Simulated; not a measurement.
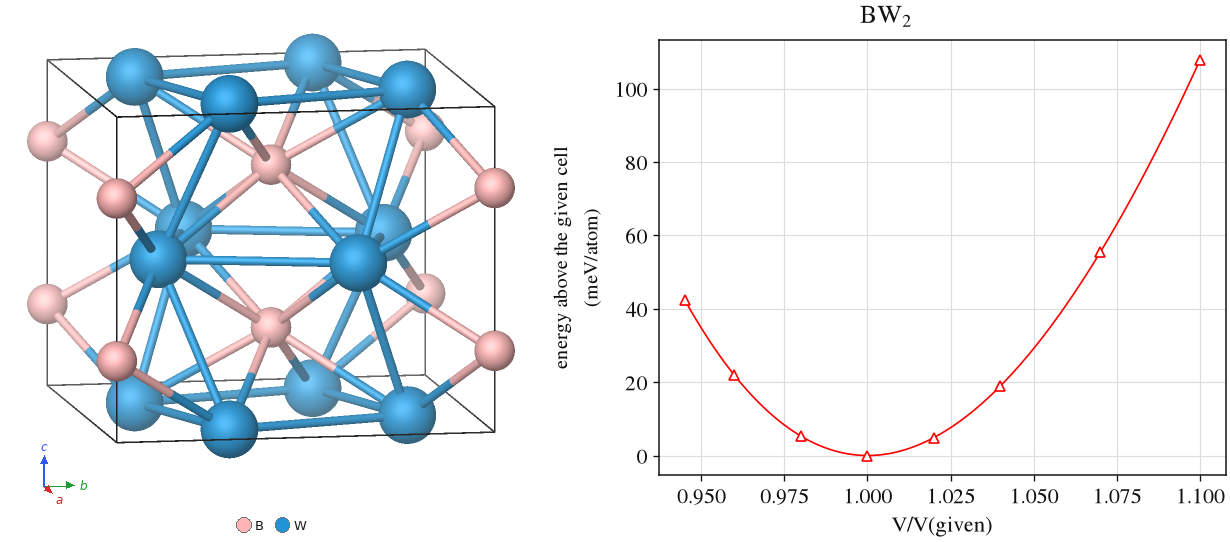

The figure shows the energy above the given cell against V/V(given) for BW₂, space group I4/mcm (No. 140). The conventional cell is drawn beside the plot.

Starting cell:
```cif
data_structure
_symmetry_space_group_name_H-M 'P 1'
_symmetry_Int_Tables_number 1
_cell_length_a 4.6165
_cell_length_b 4.6165
_cell_length_c 4.6165
_cell_angle_alpha 105.596
_cell_angle_beta 105.596
_cell_angle_gamma 117.535
_cell_volume 74.60
loop_
_atom_site_label
_atom_site_type_symbol
_atom_site_fract_x
_atom_site_fract_y
_atom_site_fract_z
_atom_site_occupancy
B1 B 0.25000 0.25000 0.00000 1
B2 B 0.75000 0.75000 0.00000 1
W1 W 0.67055 0.17055 0.84111 1
W2 W 0.17055 0.32945 0.50000 1
W3 W 0.32945 0.82945 0.15889 1
W4 W 0.82945 0.67055 0.50000 1
```

Computed with an electronic-structure code: plane-wave density functional theory, PAW datasets, Gaussian smearing 0.05 eV: equation of state, the given cell scaled in volume with shape and atoms relaxed at each volume (as far as symmetry leaves them free); third-order Birch-Murnaghan fit. Level: PBE, no spin polarisation.

```json
{"setting": "PAW set", "value": "soft_2"}
{"setting": "wave cutoff", "value": "420 eV"}
{"setting": "k mesh", "value": "8×8×8"}
{"setting": "symmetry use", "value": "detected"}
```

V(given) is 12.43 Å³/atom.

This calculation gives: equilibrium volume 12.43 Å³/atom and bulk modulus 328 GPa.

Now the level changes from PBE to r2SCAN, each curve being scaled from that level's own relaxed cell. The second calculation uses wave cutoff 500.0 eV. How do these quantities change?

The equilibrium volume falls from 12.43 to 12.27 Å³/atom (−1.3 %) and the bulk modulus rises from 328 to 347 GPa (+5.8 %).

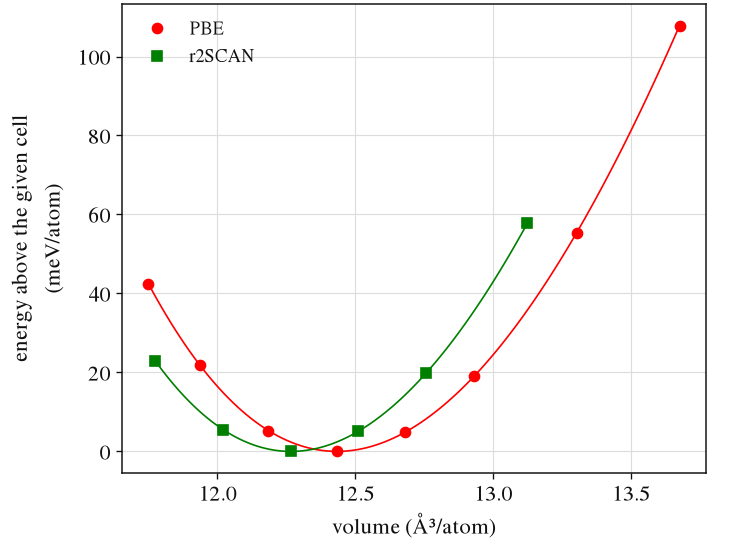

The two results together.

V0 and the bulk modulus come from third-order Birch–Murnaghan fits.

Wall time of the runs with 6 atoms in the input, where recorded: PBE fixed-volume relaxation (7 runs), 9.6 to 12 s each; r2SCAN fixed-volume relaxation (5 runs), 20 to 24 s each; PBE single point, 28 s; r2SCAN single point, 39 s. They ran on 4 threads of Arm Neoverse V2. Launch command: `dft run input.yaml --threads 4 --pin off --max-ram 7168MiB --backend cpu --events-out ev --progress --plain --runs-dir out`. The times give a sense of scale, and aren't a controlled comparison. The hosts were shared, so the times are rough. The program was a development build.
